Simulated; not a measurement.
System: CsAu.

The calculation's input:

```
crystal:
  lattice:
    - [4.5061024529, 1.1265256132, 1.1265256132]
    - [1.1265256132, 4.5061024529, 1.1265256132]
    - [1.1265256132, 1.1265256132, 4.5061024529]
  atoms:
    - { symbol: Cs, position: [0.5, 0.5, 0.5] }
    - { symbol: Au, position: [0.0, 0.0, 0.0] }
basis:
  ecutwfc: 500
kpoints:
  mp_grid: { grid: [8, 8, 8] }
hamiltonian:
  xc: r2scan
scf:
  occupations: { method: gaussian, width: 0.05 }
output:
  forces: true
  stress: true
  eigenvalues: true
  write_density: true
  write_potential: true
  elf: true
  volumetric_format: npy
```

Launched as:

```sh
dft run input.yaml --threads 1 --pin off --max-ram 2560MiB --backend cpu --events-out ev --progress --plain --runs-dir out
```

Below, planes, directions and counts refer to the conventional cell (a = 6.76 Å, b = 6.76 Å, c = 6.76 Å, α = 90.00°, β = 90.00°, γ = 90.00°).

Space group Fm-3m; computed pressure about 4 GPa in this cell.

Theory: DFT r2SCAN, scalar-relativistic, plane waves, PAW.

What can the converged valence pseudo-density and electron localisation function tell about the bonding?

Cs–Au (3.38 Å): ρ is about 0.12 e/Å³ halfway; the ELF is about 0.10 at the midpoint (no shared electron pair shows on this line).

Does the calculation give a band gap?

It is gapped, with a Kohn–Sham gap of 1.7 eV at the computed k-points, an upper bound to the gap of this method.

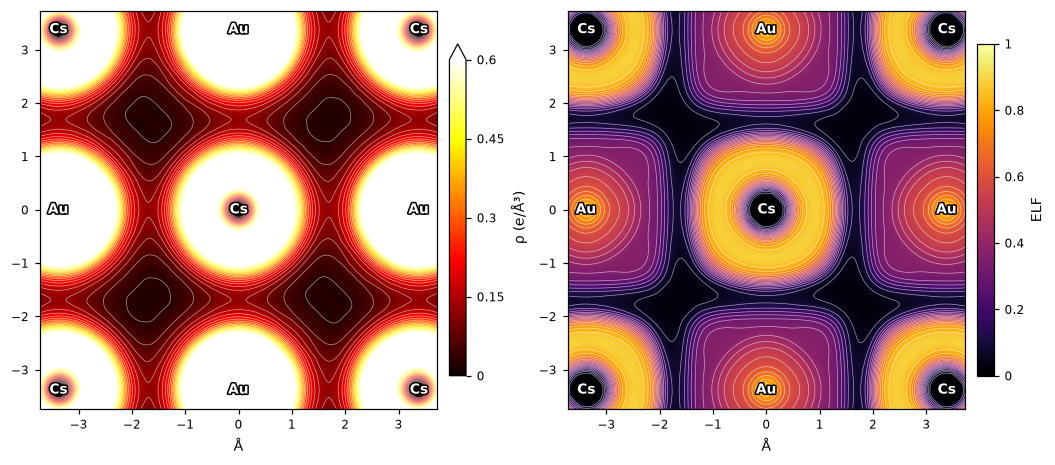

Computed valence pseudo-density and electron localisation function on the (100) plane of the conventional cell, in this order. 

A run of the r2SCAN single point behind this (2 atoms in its input) took 7.7 s of wall time on one thread of Arm Neoverse V1, with a peak memory of 0.55 GiB. The host was shared, so the time is rough. The program was a development build.
